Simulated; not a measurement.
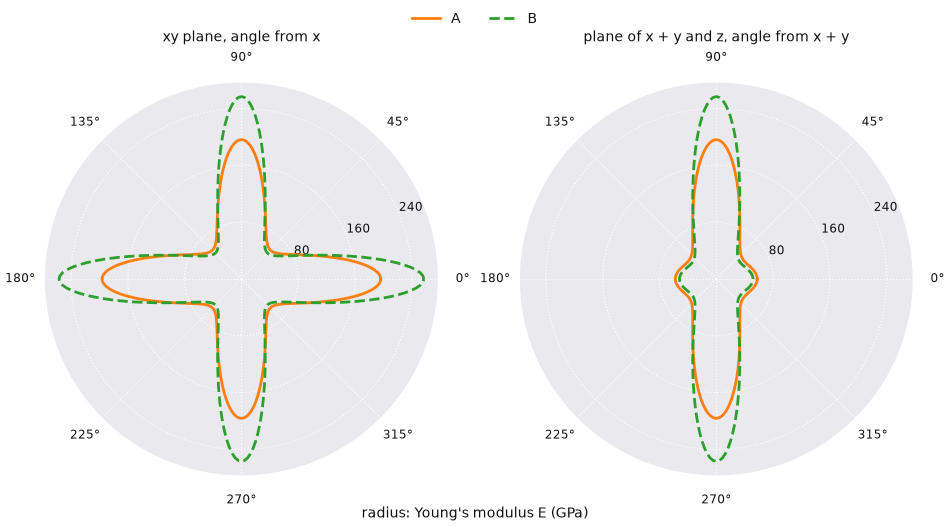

The figure compares two calculations of the directional Young's modulus. The first is for SnSe, space group Fm-3m (No. 225).

The given structure:
```yaml
crystal:
  lattice:
    - [0.00000, 2.91086, 2.91086]
    - [2.91086, 0.00000, 2.91086]
    - [2.91086, 2.91086, 0.00000]
  atoms:
    - { symbol: Sn, position: [0.00000, 0.00000, 0.00000] }
    - { symbol: Se, position: [0.50000, 0.50000, 0.50000] }
```

Calculation: elastic stress-strain coefficients at zero temperature from small strains of the given cell, Voigt order xx yy zz yz xz xy, Cartesian axes of the cell vectors; plane waves with PAW datasets, Γ-centred k mesh. Level: PBE with D3(BJ), no spin polarisation.

| setting | value |
| --- | --- |
| wave cutoff | 420 eV |
| k mesh | 10×10×10 |
| occupations | fixed |
| ions | relaxed |
| strain amplitude | 0.002 |

In the second, the cell is compressed by 6.9 % in volume, to 22.97 Å³/atom. The second calculation uses k mesh 12×12×12, smearing width 0.01 eV and occupations Gaussian.

**Which of A and B is the second calculation, and what did the change do?**

B. The bulk modulus rises from 74.0 to 96.0 GPa (+30 %), the shear modulus rises from 36.0 to 39.7 GPa (+10 %), the least Young's modulus over all directions falls from 46.6 to 40.9 GPa (−12 %) and the largest rises from 196.2 to 256.8 GPa (+31 %). The shift of the bulk modulus amounts to a pressure derivative K′ = −d ln K/d ln V of 3.66.

For both, limits of the calculation: a crossing between the sampled k points may be missed; gap may have closed between mesh points.

Run times: of two timed runs behind this (PBE+D3(BJ) elastic-constant; inputs of 2 atoms), the shorter took 22 s of wall time and the longer 59 s, on one thread of Intel Xeon Platinum 8375C (Ice Lake). Launch command: `dft run input.yaml --threads 1 --pin off --max-ram 3072MiB --backend cpu --events-out ev --progress --plain --runs-dir out`. The hosts were shared with other jobs. The program was a development build.
